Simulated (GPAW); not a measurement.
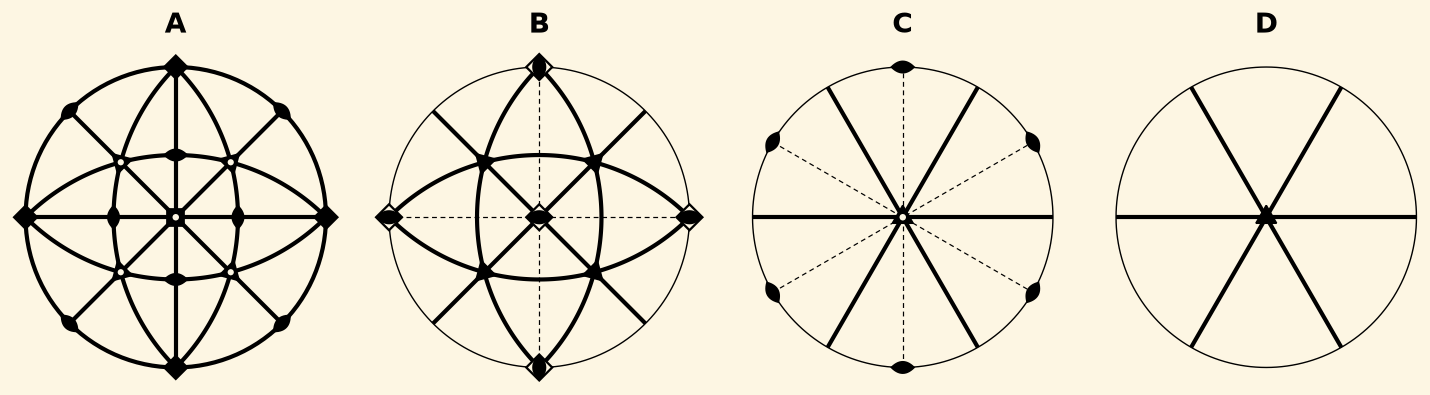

Stereographic projection: heavy lines are mirror planes (a heavy rim: a mirror in the plane of the page); lens, triangle, square and hexagon are 2-, 3-, 4- and 6-fold axes, a lens in an open square is −4, a triangle in an open hexagon −6; thin dashed diameters join the ends of axes that lie in the page; a small open circle marks inversion. Each shows the symmetry elements. The c axis points at the viewer. Computed from the symmetry of the structures below (computed or model cells, partly hypothetical).

Question: Match each stereogram to its crystal.
1. CaGe2, R-3m, No. 166, hexagonal axes
2. InAs, F-43m (No. 216)
3. CoO, R3m, No. 160, hexagonal axes
4. TiAl, No. 221, Pm-3m

Answer: A is 4 (point group m-3m); B is 2 (point group -43m); C is 1 (point group -3m); D is 3 (point group 3m).

Cost: 4 timed runs behind this (inputs of 2 to 3 atoms) needed 8.7 s to 1.7 min of wall time each, on one thread of various Arm Neoverse and Intel Xeon processors. The hosts were shared with other jobs.
